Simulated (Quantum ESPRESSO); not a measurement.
# A series of single points on Al2Cu

System: Al2Cu (P4/mmm, 3 atoms in the cell).
Method: Kohn-Sham DFT of a periodic cell, r2SCAN, SG15 PBE 1.2, no spin polarisation (Quantum ESPRESSO 7.5).

The 7 runs differ only in the geometry, by an even scaling of the cell at fixed fractional positions. The structure derives from a Materials Project entry.

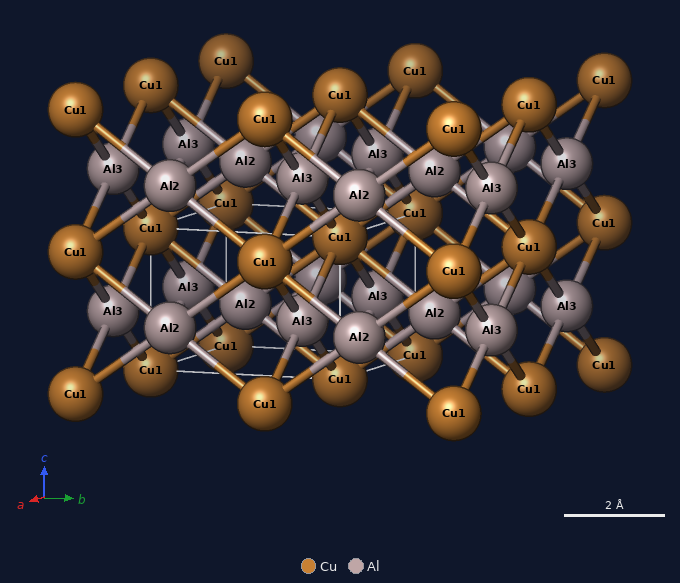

Figure 1. The structure of run 4 (ball-and-stick view of the cell of the calculation, repeated 2 × 2 × 2, seen slightly off an axis; atoms are numbered from 1 in the order of the input). An atom can appear more than once, as a periodic image.

### Input of run 4
```
&CONTROL
  calculation = 'scf'
  prefix = 'pwscf'
  outdir = './tmp'
  pseudo_dir = './pseudo'
  tprnfor = .true.
  tstress = .true.
  disk_io = 'nowf'
/
&SYSTEM
  ibrav = 0
  nat = 3
  ntyp = 2
  ecutwfc = 88
  nbnd = 29
  input_dft = 'r2scan'
  occupations = 'smearing'
  smearing = 'fd'
  degauss = 0.00367493
  nosym = .true.
  nr1 = 48
  nr2 = 48
  nr3 = 36
/
&ELECTRONS
  conv_thr = 1d-08
  electron_maxstep = 120
  mixing_beta = 0.5
/
ATOMIC_SPECIES
Cu    63.5460 Cu_ONCV_PBE-1.2.upf
Al    26.9815 Al_ONCV_PBE-1.2.upf
CELL_PARAMETERS angstrom
   4.1051820000    0.0000000000    0.0000000000
   0.0000000000    4.1051820000    0.0000000000
   0.0000000000    0.0000000000    2.8913130000
ATOMIC_POSITIONS crystal
Cu     0.0000000000    0.0000000000    0.0000000000
Al     0.0000000000    0.5000000000    0.5000000000
Al     0.5000000000    0.0000000000    0.5000000000
K_POINTS automatic
4 4 5 0 0 0
```

Command:
```bash
OMP_NUM_THREADS=1 mpirun -n 2 pw.x -nk 2 -in pw.in > pw.out
```

Run 5 differs from it as follows:
```diff
-   4.1051820000    0.0000000000    0.0000000000
-   0.0000000000    4.1051820000    0.0000000000
-   0.0000000000    0.0000000000    2.8913130000
+   4.1323694281    0.0000000000    0.0000000000
+   0.0000000000    4.1323694281    0.0000000000
+   0.0000000000    0.0000000000    2.9104613262
```

### Results, with one run withheld

| run | volume per atom (Å³) | free energy per atom, from the lowest run given (meV) | pressure (GPa) |
| --- | --- | --- | --- |
| 1 | 15.267 | 13.41 | 5.63 |
| 2 | 15.592 | 4.42 | 3.17 |
| 3 | 15.917 | 0.12 | 0.98 |
| 4 | 16.242 | 0.00 | −0.94 |
| 5 | 16.567 | ? | ? |
| 6 | 16.892 | 10.47 | −4.21 |
| 7 | 17.216 | 20.32 | −5.59 |

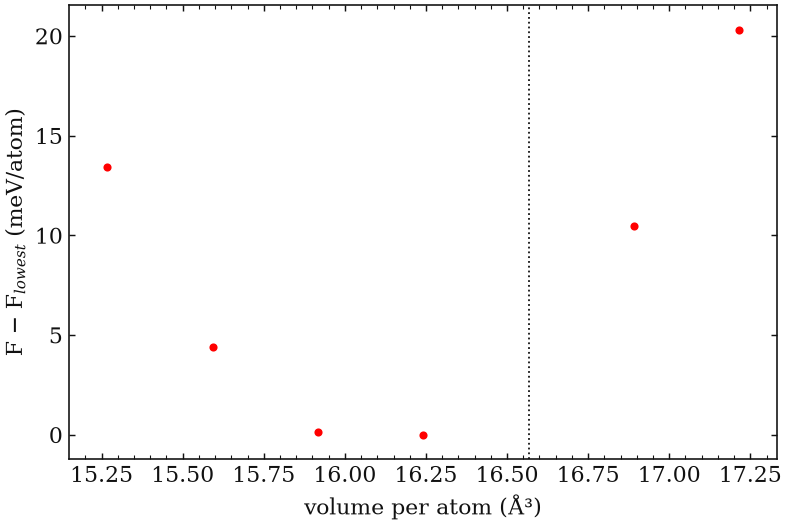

Figure 2. Free energy per atom of the runs given; the dotted line marks run 5.

Estimate the energy of run 5 from the others.

A cubic polynomial in V^(−2/3) (the Birch–Murnaghan form), fitted to the 6 runs given, misses them by at most 0.01 meV per atom. With x = V^(−2/3) − 0.15643 Å⁻², it reads F = −0.33791 − 419.51 x + 4.3781e+05 x² + 9.0372e+05 x³ (meV per atom). At run 5 it gives 3.57 meV per atom, and the run itself gives 3.58. The slope of the fit gives a pressure −dF/dV of −2.62 GPa there, and the run prints −2.67 GPa. The two needn't agree exactly: the fit is approximate, and the printed stress carries an error of its own. The fit has its minimum at 16.089 Å³ per atom, where V d²F/dV² gives 95.7 GPa. Cell shape and fractional positions are held, so this is the stiffness under even scaling; the relaxed bulk modulus wasn't computed.

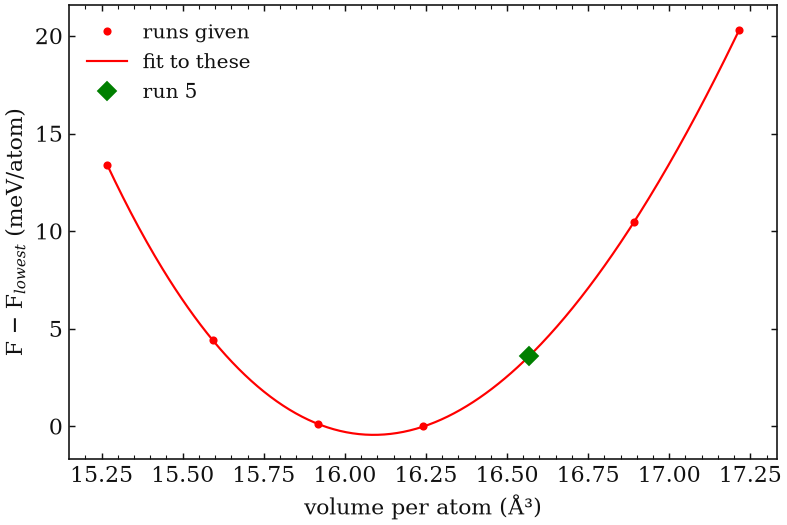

Figure 3. The fit and the withheld run.

### Some lines of the output (run 5)
```
[...]
     total energy              =    -642.23461647 Ry
     total energy              =    -642.24449788 Ry
     total energy              =    -642.24540068 Ry
     total energy              =    -642.24526573 Ry
     total energy              =    -642.24538527 Ry
     total energy              =    -642.24538571 Ry
     total energy              =    -642.24538664 Ry
     total energy              =    -642.24538682 Ry
     total energy              =    -642.24538684 Ry
     the Fermi energy is    11.3512 ev
!    total energy              =    -642.24538684 Ry
     The total energy is F=E-TS. E is the sum of the following terms:
     Computing stress (Cartesian axis) and pressure
          total   stress  (Ry/bohr**3)                   (kbar)     P=      -26.68
```

Notes: Further notes kept with the run: potentials made for another functional. Notes on the run: SCF correction compared to forces is large. Points of doubt noted for this run: coarse mesh; potentials made for another functional.

Timing: 7 timed runs behind this (r2SCAN single point; inputs of 3 atoms) needed 2 to 2.4 min of wall time each (median 2.1 min), on 2 MPI ranks of Arm Neoverse V2. The hosts were shared with other jobs.
